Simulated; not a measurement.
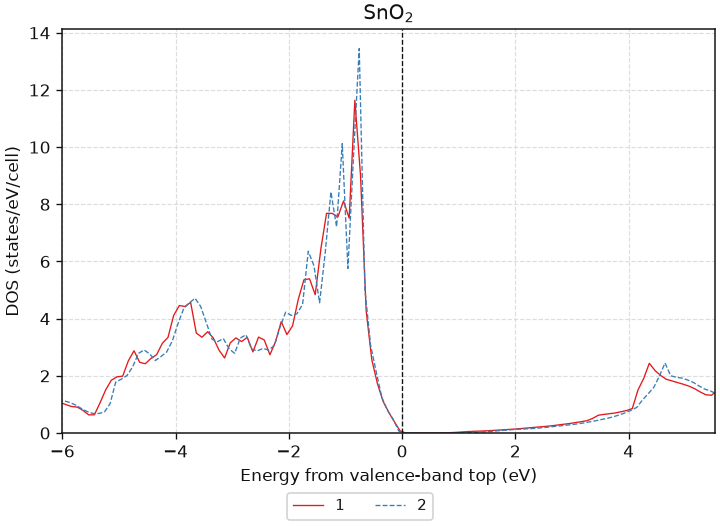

Total densities of states of SnO₂, space group P4_2/mnm (No. 136), 6 atoms in the cell, by two methods on the same cell. Each is counted from its own valence-band top.

Q: Which curve is which? The methods: PBE+SOC, LDA.

A: 1 is LDA; 2 is PBE+SOC. LDA gives a gap of 0.53 eV and PBE+SOC gives a gap of 0.69 eV.

Settings. LDA: DFT LDA, scalar-relativistic, plane waves, PAW, no spin polarisation, 6×6×8 k mesh, 420 eV cutoff. PBE+SOC: DFT PBE, spin-orbit coupling, plane waves, PAW, 6×6×8 k mesh, 420 eV cutoff, Gaussian smearing of 0.02 eV.

Of two timed runs behind this, the shorter took 60 s of wall time and the longer 72 s, on one thread of Intel Xeon Platinum 8488C (Sapphire Rapids). Shared hosts; development build.
